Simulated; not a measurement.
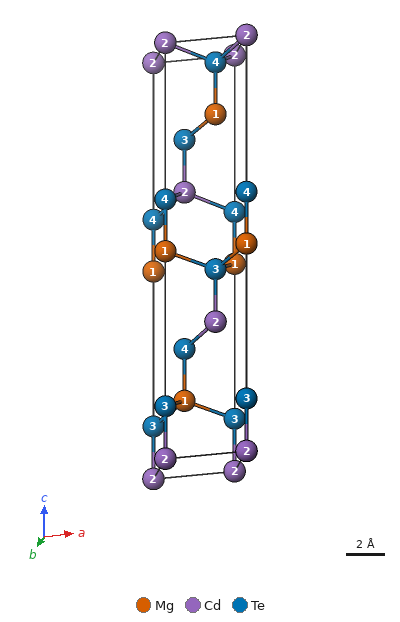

The input geometry (ball-and-stick view of the cell 3 times as large as that of the calculation, set on its symmetry axes, seen at an oblique angle; atoms are numbered from 1 in the order of the input).

**Single-point calculation, with input and output: MgCdTe2**

MgCdTe2 (4 atoms in the cell), computed with DFT PBE, scalar-relativistic, plane waves, PAW, no spin polarisation.

The structure derives from a Materials Project entry. Figures and captions count atoms from 1; the log counts them from 0 in places.

## Log
```
scf.n_extra_bands = 6 over 31 filled bands (N_el = 62.0): the run solves 37 bands
Engine: dft, x86_64-unknown-linux-gnu
Pseudopotentials: kind: paw
Pseudopotential: Mg, paw, valence charge 10, recommended cutoff 420 eV (normal), Mg.paw
Pseudopotential: Cd, paw, valence charge 20, recommended cutoff 420 eV (normal), Cd.paw
Pseudopotential: Te, paw, valence charge 16, recommended cutoff 420 eV (normal), Te.paw
Functional definition: PBE
  parameter kappa = 0.804
  parameter beta = 0.06672455060314922
  exchange = pbe_x(kappa = kappa, mu = beta*pi^2/3)
  correlation = pbe_c(beta = beta)
Crystal: 4 atoms, lattice volume = 138.229 Å³
Basis set: ecut = 500 eV, 3579 PW (Γ), exchange–correlation on 120×120×120 points (8 copies of the dense FFT grid, shifted against one another)
Bands: 37, of which v1, the nominal top of the filled ones, is band 31 counted from 1 (30 counted from 0)
Symmetry: 6 space group operations
Space group: R3m (ITA 160), of the structure as read, at distance tolerance 5.2e-5 Å
k-points: 85 of 729 (time reversal used)
Non-local potential: Mg, projectors of the file, l = 0: 3, l = 1: 2, l = 2: 1
Non-local potential: Cd, projectors of the file, l = 0: 3, l = 1: 2, l = 2: 2, l = 3: 1
Non-local potential: Te, projectors of the file, l = 0: 2, l = 1: 2, l = 2: 2, l = 3: 2
PAW form: soft (Blöchl's): semilocal exchange-correlation on the pseudo side does not see the compensation charge
PAW one-centre angular grid: Mg, 110 points (default); XC on 64 Gauss nodes
PAW one-centre angular grid: Cd, 590 points (default); XC on 64 Gauss nodes
PAW one-centre angular grid: Te, 590 points (default); XC on 64 Gauss nodes
Initial density: read from a saved state, or passed on in memory by an earlier SCF of this step, an earlier step, the calling program or the single point that the run made first
Stability of the state it starts from, as read at its close in the unpolarized treatment: not read negative (Ritz values of 1 − χ₀K, real part plus size of imaginary part, from 1.0 to 2.2, by its mixing steps under the symmetry group of the SCF that read it)
Initial wavefunctions: pseudopotential atomic-orbital guess
Functional: x = pbe(κ = 0.804, μ = 0.2195149727645171), c = pbe(β = 0.06672455060314922)
iter 1 solved again at ethr=2.54e-7 eV; its pass at ethr=3.10e-3 eV (dr2=1.57e-4 eV) is discarded
SCF iter   1: F=—  HF=-24140.849178 eV  |F-HF|=—  |Δ(HF+E_count)|=         —  Δρ=5.01e-6  dr2=5.41e-8  ethr=2.54e-7  ⟨swp⟩=3.9  Hψ=22221  notcnv=0
eigensolver tolerance schedule: the retry pair's looser diagonalisation over-reported the residual by 2903.67 of it (diagonalisation noise at 0.31 of the residual, at the tolerance the schedule requests for it); recorded, not acted on — ethr = c·dr2/N_el stays at c = 1.0e-1
preconditioner: auto → Resta (q_TF=auto, 2.387 Å⁻¹)  ε∞=3.6  [insulator: Δε(μ)=1.311 eV  Ē_g=10.020 eV  σ=0.050 eV  W_gap=1.00  n_scr=28 (ndim 8)  ℏωp=16.1 eV  f_vac=0.160  D(μ)=0.00/eV (n_scr^D=0)  ε∞_Penn≈3.6]
SCF iter   2: F=—  HF=-24140.849153 eV  |F-HF|=—  |Δ(HF+E_count)|=   2.46e-5  Δρ=2.86e-6  dr2=1.95e-8  ethr=8.73e-11  ⟨swp⟩=9.1  Hψ=16894  notcnv=0
SCF iter   3: F=-24140.849153 eV  HF=-24140.849153 eV  |F-HF|=1.14e-8  |Δ(HF+E_count)|=   5.66e-8  Δρ=1.31e-6  dr2=4.33e-9  ethr=3.14e-11  ⟨swp⟩=2.0  Hψ=9915  notcnv=0
SCF 1 converged in 3 iterations: F = -24140.849153 eV  dr2 = 4.33e-9
  greatest PAW one-centre occupation: 1.000 electrons in one spin orbital (limit 2), on the Cd atom at site 1 (counted from 0), in its partial waves of l = 0
SCF converged after 3 iterations
Free energy (F): -24140.849153 eV
Harris-Foulkes:  -24140.849153 eV  (|F-HF|=1.14e-8)
Internal energy: -24140.849153 eV  (E = F + TS)
E sigma→0 (E₀):  -24140.849153 eV
Fermi energy:    6.379604 eV
--- Per-component energies (eV) ---
  E_band       = -1482.398326
  E_kinetic    = 941.574759
  E_local      = -9057.905703  (includes V_loc(G=0)·N_el)
  E_nonlocal   = -491.002225
  E_hartree    = 4461.313521
  E_xc         = -453.987047
  E_vxc        = -466.896087  (∫ρ·V_xc dr)
  E_paw        = -13701.820446  (= ΣΔE_a)
  E_vpaw       = -1330.797029  (= ΣTr[D̂ρ^β])
  E_aug_tail   = -0.000070  (compensation charges beyond the density's cutoff)
  E_ewald      = -5839.021941
  E_smearing   = -0.000000  (= −TS)
  E_closure    = -0.000000  (closes the sum)
  Σ components = -24140.849153   (vs F -24140.849153, Δ=0.00e0)
--- Forces (eV/Å), atoms counted from 1 ---
  atom   1  Mg    -0.00000000     0.00000000    -0.00277039
  atom   2  Cd    -0.00000000    -0.00000000     0.00192598
  atom   3  Te    -0.00000000    -0.00000000    -0.03733917
  atom   4  Te     0.00000000     0.00000000     0.03819057
  max |Σ_I F_I| component: 6.98e-6 eV/Å
--- Band table (eV; the first three rows and the last of 85) ---
  k-point 0: bands = ["-96.1114", "-69.7253", "-57.1721", "-57.1721", "-57.1717", "-36.4815", "-36.4791", "-36.4791", "-29.9342", "-29.9342", "-29.9053", "-29.9053", "-29.9021", "-29.8246", "-29.8111", "-29.8111", "-29.7873", "-29.7873", "-4.9403", "-4.4605", "-2.2010", "-2.2010", "-2.0028", "-2.0028", "-1.9453", "1.9286", "4.9708", "4.9708", "5.6446", "5.7234", "5.7234", "7.0344", "8.3185", "10.6782", "10.6782", "10.7101", "10.9914"]
  k-point 1: bands = ["-96.1114", "-69.7253", "-57.1721", "-57.1721", "-57.1717", "-36.4815", "-36.4791", "-36.4791", "-29.9342", "-29.9341", "-29.9054", "-29.9053", "-29.9020", "-29.8246", "-29.8111", "-29.8111", "-29.7873", "-29.7872", "-4.8956", "-4.4392", "-2.1917", "-2.1822", "-2.0103", "-2.0023", "-1.9266", "2.0012", "4.5466", "4.8975", "4.9757", "5.5543", "5.5784", "7.7257", "8.7800", "10.4302", "10.7081", "10.9090", "10.9275"]
  k-point 2: bands = ["-96.1114", "-69.7253", "-57.1721", "-57.1721", "-57.1717", "-36.4815", "-36.4791", "-36.4791", "-29.9342", "-29.9340", "-29.9054", "-29.9053", "-29.9020", "-29.8245", "-29.8112", "-29.8111", "-29.7873", "-29.7871", "-4.7775", "-4.3861", "-2.1693", "-2.1307", "-2.0210", "-1.9997", "-1.8776", "2.1745", "3.8029", "3.9356", "4.7309", "5.2493", "5.2528", "8.5403", "9.2923", "10.0953", "10.8296", "11.4340", "11.4456"]
  k-point 84: bands = ["-96.1114", "-69.7253", "-57.1721", "-57.1721", "-57.1717", "-36.4815", "-36.4791", "-36.4791", "-29.9342", "-29.9341", "-29.9053", "-29.9053", "-29.9020", "-29.8246", "-29.8111", "-29.8111", "-29.7873", "-29.7872", "-4.7512", "-4.5936", "-2.1919", "-2.1800", "-2.0320", "-2.0021", "-1.9917", "2.9687", "3.6602", "4.7085", "4.9521", "5.1983", "5.4904", "8.4300", "9.1133", "10.2706", "10.8572", "11.1499", "11.2978"]
--- Band densities, each state counted as filled ---
  window                                       electrons  max residual (eV)  cut levels
  e_range: [-1.26, -0.65]                       1.111111             2.2e-6           0
  e_range: [0.64, 1.25]                         0.013717             1.1e-4           0
  e_range: [-4.64, -3.3]                        3.300412             1.9e-6           0
  e_range: [-3.3, -1.98]                        3.994513             2.3e-6           0
  e_range: [-4.65, -0.63]                      12.000000             2.3e-6           0
  e_range: [-8.61, -7.97]                      10.000000             6.3e-7           0
  e_range: [-11.35, -10.59]                     4.000000             1.2e-6           0
```

This output came from the following input.

## The input
```yaml
crystal:
  lattice:
    - [2.3055946657, 1.3311357009, 7.5066054344]
    - [-2.3055946657, 1.3311357009, 7.5066054344]
    - [0.0, -2.6622714018, 7.5066054344]
  atoms:
    - { symbol: Mg, position: [0.50081953, 0.50081953, 0.50081953] }
    - { symbol: Cd, position: [0.99949419, 0.99949419, 0.99949419] }
    - { symbol: Te, position: [0.87339102, 0.87339102, 0.87339102] }
    - { symbol: Te, position: [0.37629626, 0.37629626, 0.37629626] }
basis:
  ecutwfc: 500
  fft_grid_basis: typed
kpoints:
  mp_grid: { grid: [9, 9, 9] }
hamiltonian:
  xc: pbe
scf:
  occupations: { method: gaussian, width: 0.05 }
  n_extra_bands: 6
output:
  forces: true
  stress: false
  eigenvalues: true
  bader: false
  write_density: false
  volumetric_format: npy
  band_densities:
    - { e_range: [-1.26, -0.65] }
    - { e_range: [0.64, 1.25] }
    - { e_range: [-4.64, -3.3] }
    - { e_range: [-3.3, -1.98] }
    - { e_range: [-4.65, -0.63] }
    - { e_range: [-8.61, -7.97] }
    - { e_range: [-11.35, -10.59] }
  dos:
    e_range: [-30, 8]
    de: 0.02
    method: { smearing: { sigma: 0.03, scheme: gaussian } }
    projected: { site_lists: { Cd: [Cd], Mg: [Mg], Te: [Te] } }
checkpoint:
  read: start.run
  write: ck
  compress: false
  write_wavefunctions: false
  write_every: 100000
```

Command:
```bash
dft run input.yaml --threads 1 --pin off --max-ram 2560MiB --backend cpu --events-out ev --progress --plain --runs-dir out
```

## Results in brief

```tsv
quantity	value
outcome	converged
space group (tolerance 0.01 Å)	R3m (160)
electrons treated	62
free energy	−24140.8492 eV
Fermi energy	6.380 eV
gap on the k-point mesh	1.31 eV
largest force (length of the vector)	0.038 eV/Å
hardware	1 thread of Intel Xeon @ 2.90GHz (Ice Lake), 64 GiB of memory available, shared host
wall time	31 s
peak memory	0.77 GiB
```
